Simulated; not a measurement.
**Run report: In$_{2}$Se$_{3}$, single-point calculation**

In$_{2}$Se$_{3}$ (slab, 5 atoms in the cell), computed with DFT PBE, scalar-relativistic, plane waves, PAW; levels and slopes on a dense k mesh at the converged density, no spin polarisation.

The structure derives from an entry of the Crystallography Open Database. Figures and captions count atoms from 1; the log counts them from 0 in places.

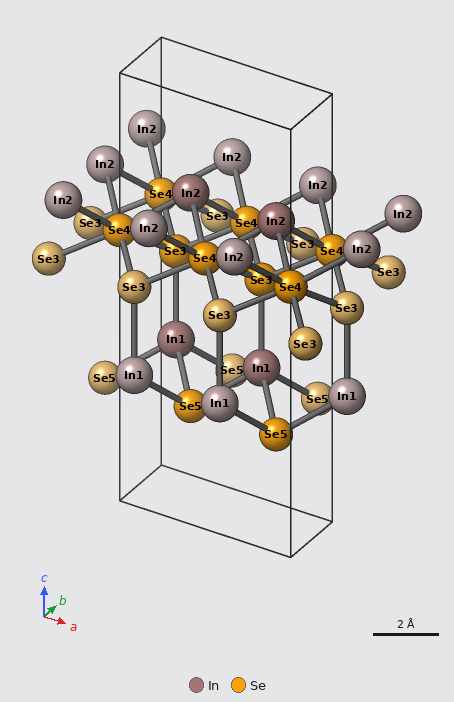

*The structure as given in the input (ball-and-stick view of the 2 × 1 repeat of the cell, with the vacuum cut short, seen slightly off an axis; neighbours outside the cell are drawn fainter; atoms are numbered from 1 in the order of the input).*

Near neighbours in the crystal (not all of them lie inside the picture): In has 4 Se at 2.77 to 2.88 Å; In has 3 Se at 2.75 Å; Se has 1 In at 2.88 Å and 3 Se at 2.61 Å; Se has 3 In at 2.75 Å and 3 Se at 2.61 Å; Se has 3 In at 2.77 Å.

## Results in brief

| quantity | value |
| --- | --- |
| outcome | converged |
| electrons treated | 74 |
| free energy | −27602.2420 eV |
| Fermi energy | 1.670 eV |
| largest force (length of the vector) | 2.634 eV/Å |
| hardware | 2 threads of Arm Neoverse V1, 24 GiB of memory available, shared host |
| wall time | 3.4 min (CPU time 6.6 min) |
| peak memory | 1.6 GiB |

## Input
```yaml
crystal:
  lattice:
    - [4.04999875, 0.0, 0.0]
    - [-2.02499938, 3.5074018, 0.0]
    - [0.0, 0.0, 19.96234]
  atoms:
    - { symbol: In, position: [0.33333333, 0.66666667, 0.39959544] }
    - { symbol: In, position: [0.66666667, 0.33333333, 0.67438687] }
    - { symbol: Se, position: [0.33333333, 0.66666667, 0.54371682] }
    - { symbol: Se, position: [0.0, 0.0, 0.60184578] }
    - { symbol: Se, position: [0.66666667, 0.33333333, 0.32561313] }
basis:
  ecutwfc: 420
kpoints:
  mp_grid: { grid: [18, 18, 1] }
hamiltonian:
  xc: pbe
scf:
  occupations: { method: gaussian, width: 0.05 }
output:
  forces: true
  eigenvalues: true
  eigenstates:
    nscf_kmesh: { grid: [54, 54, 1] }
    top_band: c6
    de_dk: true
    localisation: true
checkpoint:
  write: ck
  compress: false
  write_wavefunctions: false
  write_every: 100000
```

Launch command:
```bash
dft run input.yaml --threads 2 --pin off --max-ram 5120MiB --backend cpu --events-out ev --progress --plain --runs-dir out
```

## Output
```
Engine: dft, aarch64-unknown-linux-gnu
Pseudopotentials: kind: paw
Pseudopotential: In, paw, valence charge 13, recommended cutoff 420 eV (normal), In.paw
Pseudopotential: Se, paw, valence charge 16, recommended cutoff 420 eV (normal), Se.paw
Functional definition: PBE
  parameter kappa = 0.804
  parameter beta = 0.06672455060314922
  exchange = pbe_x(kappa = kappa, mu = beta*pi^2/3)
  correlation = pbe_c(beta = beta)
Crystal: 5 atoms, lattice volume = 283.564 Å³
Basis set: ecut = 420 eV, 5539 PW (Γ), exchange–correlation on 60×60×270 points (8 copies of the dense FFT grid, shifted against one another)
Bands: 45, of which v1, the nominal top of the filled ones, is band 37 counted from 1 (36 counted from 0)
Symmetry: 6 space group operations
Space group: P3m1 (ITA 156), of the structure as read, at distance tolerance 6.6e-5 Å
k-points: 37 of 324 (time reversal used)
Non-local potential: In, projectors of the file, l = 0: 2, l = 1: 2, l = 2: 2, l = 3: 2
Non-local potential: Se, projectors of the file, l = 0: 2, l = 1: 2, l = 2: 3, l = 3: 1
PAW form: soft (Blöchl's): semilocal exchange-correlation on the pseudo side does not see the compensation charge
PAW one-centre angular grid: In, 590 points (default); XC on 64 Gauss nodes
PAW one-centre angular grid: Se, 590 points (default); XC on 64 Gauss nodes
Initial density: superposition of atomic densities (neutral atoms: chi_scale 0, normalization atom), corrected by the library's trained network
Initial wavefunctions: pseudopotential atomic-orbital guess
Functional: x = pbe(κ = 0.804, μ = 0.2195149727645171), c = pbe(β = 0.06672455060314922)
SCF iter   1: F=—  HF=-27602.251743 eV  |F-HF|=—  |Δ(HF+E_count)|=         —  Δρ=2.16e-3  dr2=1.29e-1  ethr=1.77e-3  ⟨swp⟩=7.5  Hψ=7266  notcnv=0  defer=15
preconditioner: auto → LDOS  [metal: Δε(μ)=0.018 eV  Ē_g=12.953 eV  σ=0.050 eV  W_gap=0.20  n_scr=54 (ndim 8)  ℏωp=14.6 eV  f_vac=0.496  D(μ)=2.98/eV (n_scr^D=8)  β→1.0]
SCF iter   2: F=—  HF=-27602.247032 eV  |F-HF|=—  |Δ(HF+E_count)|=   4.71e-3  Δρ=1.69e-3  dr2=3.04e-2  ethr=1.75e-4  ⟨swp⟩=2.4  Hψ=2749  notcnv=0  defer=120
SCF iter   3: F=—  HF=-27602.243288 eV  |F-HF|=—  |Δ(HF+E_count)|=   3.74e-3  Δρ=7.41e-4  dr2=8.43e-3  ethr=4.11e-5  ⟨swp⟩=2.1  Hψ=2402  notcnv=0  defer=120
SCF iter   4: F=—  HF=-27602.242010 eV  |F-HF|=—  |Δ(HF+E_count)|=   1.28e-3  Δρ=2.42e-4  dr2=6.77e-4  ethr=1.14e-5  ⟨swp⟩=2.0  Hψ=1842  notcnv=0  defer=120
SCF iter   5: F=—  HF=-27602.241974 eV  |F-HF|=—  |Δ(HF+E_count)|=   3.61e-5  Δρ=7.66e-5  dr2=3.50e-5  ethr=9.15e-7  ⟨swp⟩=2.0  Hψ=2138  notcnv=0  defer=120
SCF iter   6: F=—  HF=-27602.241975 eV  |F-HF|=—  |Δ(HF+E_count)|=   9.44e-7  Δρ=2.79e-5  dr2=3.96e-6  ethr=4.73e-8  ⟨swp⟩=2.0  Hψ=2165  notcnv=0  defer=120
SCF iter   7: F=—  HF=-27602.242026 eV  |F-HF|=—  |Δ(HF+E_count)|=   5.09e-5  Δρ=1.12e-5  dr2=1.17e-6  ethr=5.35e-9  ⟨swp⟩=2.1  Hψ=2259  notcnv=0  defer=119
SCF iter   8: F=—  HF=-27602.242026 eV  |F-HF|=—  |Δ(HF+E_count)|=   1.73e-7  Δρ=5.77e-6  dr2=2.27e-7  ethr=1.58e-9  ⟨swp⟩=2.0  Hψ=1774  notcnv=0  defer=119
SCF iter   9: F=—  HF=-27602.242026 eV  |F-HF|=—  |Δ(HF+E_count)|=   1.94e-8  Δρ=2.46e-6  dr2=5.32e-8  ethr=3.07e-10  ⟨swp⟩=2.0  Hψ=1879  notcnv=0  defer=119
SCF iter  10: F=—  HF=-27602.242026 eV  |F-HF|=—  |Δ(HF+E_count)|=   1.50e-9  Δρ=7.21e-7  dr2=4.16e-9  ethr=7.18e-11  ⟨swp⟩=2.0  Hψ=1996  notcnv=0  defer=119
SCF iter  11: F=—  HF=-27602.242026 eV  |F-HF|=—  |Δ(HF+E_count)|=  8.73e-11  Δρ=2.86e-7  dr2=5.38e-10  ethr=5.62e-12  ⟨swp⟩=2.0  Hψ=2353  notcnv=0  defer=119
SCF iter  12: F=—  HF=-27602.242026 eV  |F-HF|=—  |Δ(HF+E_count)|=  6.91e-11  Δρ=8.30e-8  dr2=3.75e-11  ethr=1.00e-12  ⟨swp⟩=2.0  Hψ=2327  notcnv=0  defer=119
SCF iter  13: F=—  HF=-27602.242026 eV  |F-HF|=—  |Δ(HF+E_count)|=  3.64e-12  Δρ=3.45e-8  dr2=1.27e-11  ethr=1.00e-12  ⟨swp⟩=14.4  Hψ=8977  notcnv=0
SCF iter  14: F=-27602.242026 eV  HF=-27602.242026 eV  |F-HF|=8.73e-11  |Δ(HF+E_count)|=  2.91e-11  Δρ=1.45e-8  dr2=1.43e-12  ethr=1.00e-12  ⟨swp⟩=6.4  Hψ=6854  notcnv=0
SCF 1 converged in 14 iterations: F = -27602.242026 eV  dr2 = 1.43e-12
  greatest PAW one-centre occupation: 1.000 electrons in one spin orbital (limit 2), on the Se atom at site 3 (counted from 0), in its partial waves of l = 2
```

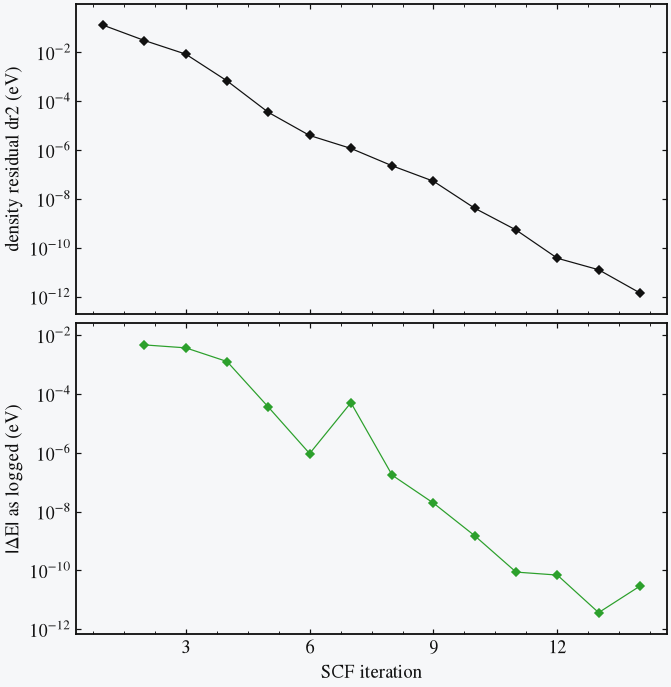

*Convergence of the self-consistent field: density residual dr2 and size of the energy change against the SCF iteration.*

The residual falls at every step.

```
NSCF: frozen V_eff on 271 k-points
SCF converged after 14 iterations
Free energy (F): -27602.242026 eV
Harris-Foulkes:  -27602.242026 eV  (|F-HF|=8.73e-11)
Internal energy: -27602.238497 eV  (E = F + TS)
E sigma→0 (E₀):  -27602.240262 eV
Entropy (-TS):   -0.003529 eV (-0.706 meV/atom)
Fermi energy:    1.669932 eV
--- Per-component energies (eV) ---
  E_band       = -1751.450337
  E_kinetic    = 838.559978
  E_local      = -45955.338272  (includes V_loc(G=0)·N_el)
  E_nonlocal   = -1051.026110
  E_hartree    = 22427.726920
  E_xc         = -743.006325
  E_vxc        = -492.273060  (∫ρ·V_xc dr)
  E_paw        = -14041.452351  (= ΣΔE_a)
  E_vpaw       = 53.174912  (= ΣTr[D̂ρ^β])
  E_aug_tail   = -0.001727  (compensation charges beyond the density's cutoff)
  E_ewald      = 10922.299391
  E_smearing   = -0.003529  (= −TS)
  E_closure    = -0.000000  (closes the sum)
  Σ components = -27602.242026   (vs F -27602.242026, Δ=0.00e0)
--- Forces (eV/Å), atoms counted from 1 ---
  atom   1  In    -0.00000000     0.00000000    -0.34805504
  atom   2  In     0.00000000     0.00000000     0.85635092
  atom   3  Se     0.00000000     0.00000000    -2.63427216
  atom   4  Se     0.00000000    -0.00000000     1.07086959
  atom   5  Se     0.00000000    -0.00000000     1.05510635
  max |Σ_I F_I| component: 3.38e-7 eV/Å
--- Band table (eV; the first three rows and the last of 37) ---
  k-point 0: bands = ["-46.8602", "-46.8602", "-46.8315", "-46.8315", "-46.8214", "-46.5785", "-46.5678", "-46.5678", "-46.5344", "-46.5344", "-45.9601", "-45.9544", "-45.9544", "-45.9344", "-45.9344", "-14.2661", "-13.0635", "-13.0635", "-13.0335", "-12.9840", "-12.9840", "-12.8259", "-12.8190", "-12.8190", "-12.7519", "-12.7519", "-11.4897", "-9.7563", "-3.8597", "-3.5200", "-2.1991", "-2.1991", "-0.9394", "0.5002", "0.5002", "0.9013", "1.0021", "1.0021", "1.8966", "3.8539", "4.9668", "5.8277", "6.2527", "6.2960", "6.2960"]
  k-point 1: bands = ["-46.8602", "-46.8602", "-46.8315", "-46.8315", "-46.8214", "-46.5785", "-46.5678", "-46.5678", "-46.5345", "-46.5344", "-45.9601", "-45.9544", "-45.9544", "-45.9344", "-45.9344", "-14.2437", "-13.0710", "-13.0618", "-13.0312", "-12.9864", "-12.9840", "-12.8276", "-12.8186", "-12.8129", "-12.7523", "-12.7506", "-11.4648", "-9.7715", "-3.8470", "-3.6636", "-2.2539", "-2.1405", "-0.8618", "0.3120", "0.4693", "0.6262", "1.0639", "1.1818", "2.0387", "4.0136", "5.0081", "5.8373", "6.0501", "6.2918", "6.3872"]
  k-point 2: bands = ["-46.8601", "-46.8601", "-46.8315", "-46.8315", "-46.8215", "-46.5785", "-46.5679", "-46.5678", "-46.5345", "-46.5344", "-45.9601", "-45.9544", "-45.9544", "-45.9344", "-45.9344", "-14.1778", "-13.0906", "-13.0569", "-13.0274", "-12.9920", "-12.9841", "-12.8271", "-12.8177", "-12.7999", "-12.7525", "-12.7466", "-11.3931", "-9.8203", "-4.0006", "-3.7897", "-2.3996", "-2.0497", "-0.7230", "-0.0953", "0.2997", "0.3818", "1.2262", "1.3832", "2.2883", "4.3631", "5.0106", "5.7366", "5.9479", "6.2724", "6.3902"]
  k-point 36: bands = ["-46.8601", "-46.8592", "-46.8312", "-46.8310", "-46.8215", "-46.5782", "-46.5686", "-46.5682", "-46.5351", "-46.5341", "-45.9599", "-45.9545", "-45.9545", "-45.9343", "-45.9343", "-13.3304", "-13.2486", "-13.0422", "-13.0372", "-12.9965", "-12.9921", "-12.8668", "-12.7723", "-12.7379", "-12.7294", "-11.6612", "-11.6311", "-10.4838", "-5.4785", "-4.1104", "-3.0548", "-2.9971", "-1.7756", "-1.2982", "-0.7210", "0.4431", "1.8126", "2.5611", "2.9429", "4.0948", "4.1358", "5.3289", "5.7409", "6.2865", "7.6047"]
```

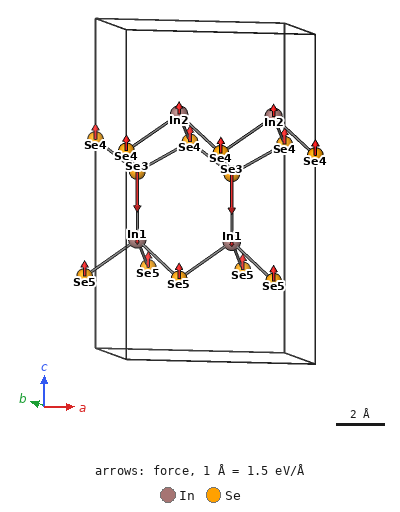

*Forces on the atoms as red arrows (ball-and-stick view of the 2 × 1 repeat of the cell, with the vacuum cut short, seen slightly off an axis; bonded neighbours outside the cell are drawn too; atoms are numbered from 1 in the order of the input).*

The largest act on Se3 (2.63 eV/Å); Se4 (1.07 eV/Å); Se5 (1.06 eV/Å); In2 (0.86 eV/Å). The geometry is not a stationary point of this energy.
